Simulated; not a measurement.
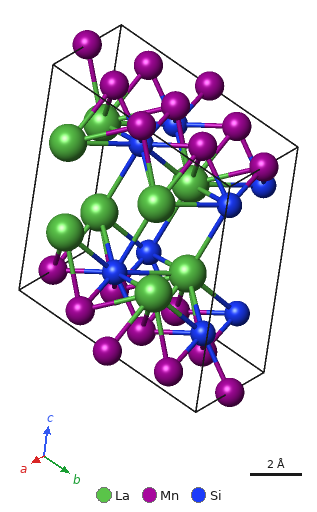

This is the input geometry for a relaxation of a defect cell of composition La₈Mn₇Si₈. The picture is a ball-and-stick view of the cell of the calculation, seen slightly off an axis.

The calculation used DFT r2SCAN, scalar-relativistic, plane waves, PAW.

Input file:
```yaml
crystal:
  lattice:
    - [0.0, 8.6617556006, 0.0]
    - [-8.6617556006, 0.0, 0.0]
    - [4.3308778003, -4.3308778003, 7.1199007345]
  atoms:
    - { symbol: La, position: [0.4150709373, 0.1650709373, 0.3301418747] }
    - { symbol: La, position: [0.9150709373, 0.1650709373, 0.3301418747] }
    - { symbol: La, position: [0.4150709373, 0.6650709373, 0.3301418747] }
    - { symbol: La, position: [0.9150709373, 0.6650709373, 0.3301418747] }
    - { symbol: La, position: [0.8349290627, 0.5849290627, 0.6698581253] }
    - { symbol: La, position: [0.3349290627, 0.5849290627, 0.6698581253] }
    - { symbol: La, position: [0.8349290627, 0.0849290627, 0.6698581253] }
    - { symbol: La, position: [0.3349290627, 0.0849290627, 0.6698581253] }
    - { symbol: Mn, position: [0.5, 0.0, 0.0], spin: 4.13 }
    - { symbol: Mn, position: [0.0, 0.5, 0.0], spin: 4.13 }
    - { symbol: Mn, position: [0.5, 0.5, 0.0], spin: 4.13 }
    - { symbol: Mn, position: [0.25, 0.25, 0.0], spin: 4.13 }
    - { symbol: Mn, position: [0.75, 0.25, 0.0], spin: 4.13 }
    - { symbol: Mn, position: [0.25, 0.75, 0.0], spin: 4.13 }
    - { symbol: Mn, position: [0.75, 0.75, 0.0], spin: 4.13 }
    - { symbol: Si, position: [0.6515553119, 0.4015553119, 0.8031106239] }
    - { symbol: Si, position: [0.1515553119, 0.4015553119, 0.8031106239] }
    - { symbol: Si, position: [0.6515553119, 0.9015553119, 0.8031106239] }
    - { symbol: Si, position: [0.1515553119, 0.9015553119, 0.8031106239] }
    - { symbol: Si, position: [0.5984446881, 0.3484446881, 0.1968893761] }
    - { symbol: Si, position: [0.0984446881, 0.3484446881, 0.1968893761] }
    - { symbol: Si, position: [0.5984446881, 0.8484446881, 0.1968893761] }
    - { symbol: Si, position: [0.0984446881, 0.8484446881, 0.1968893761] }
basis:
  ecutwfc: 500
  xc_grid: 3
kpoints:
  mp_grid: { grid: [3, 3, 3], shift: [0.0, 0.0, 0.0] }
hamiltonian:
  xc: r2scan
scf:
  occupations: { method: gaussian, width: 0.05 }
  lower_state_search: "off"
output:
  forces: true
  stress: false
  eigenvalues: true
  populations: true
  write_density: true
  write_potential: true
  elf: true
  volumetric_format: npy
magnetization:
  spin_polarized: true
relax:
  adjacent_minimum: "off"
  f_tol: 0.03
  max_steps: 40
```

Launched with:
```bash
dft run input.yaml --threads 8 --pin off --max-ram 14336MiB --backend cpu --events-out ev --progress --plain --runs-dir out
```

Where does the relaxation end?

Answer. The largest moves, 0.13 Å, are those of La1, La2, La5 and La7. La5 goes roughly along [1 2 2]. Largest moves by element: La 0.13 Å, Si 0.07 Å, Mn 0.06 Å. The lattice vectors keep their values. Among the contacts that change: La3–Si17 3.752 → 3.871 Å, La1–Si19 3.752 → 3.658 Å, La3–Mn10 3.196 → 3.274 Å, La3–Si18 3.367 → 3.315 Å. After 3 geometry steps the energy has fallen by 0.182 eV per cell of the calculation. Largest force component: 0.38 eV/Å at the start, 0.026 eV/Å at the end.

After the run, drawn alike:

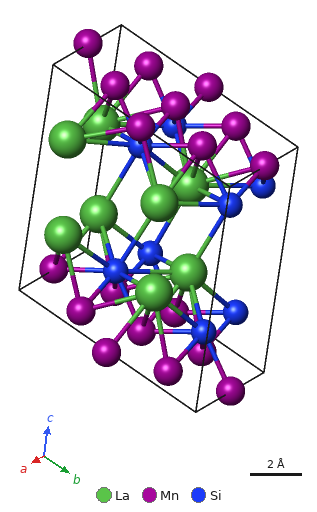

The r2SCAN relaxation behind this (23 atoms in its input) took 4.5 min of wall time on 8 threads of Arm Neoverse V1, with a peak memory of 4.8 GiB. The host was shared, so the time is rough. The program was a development build.
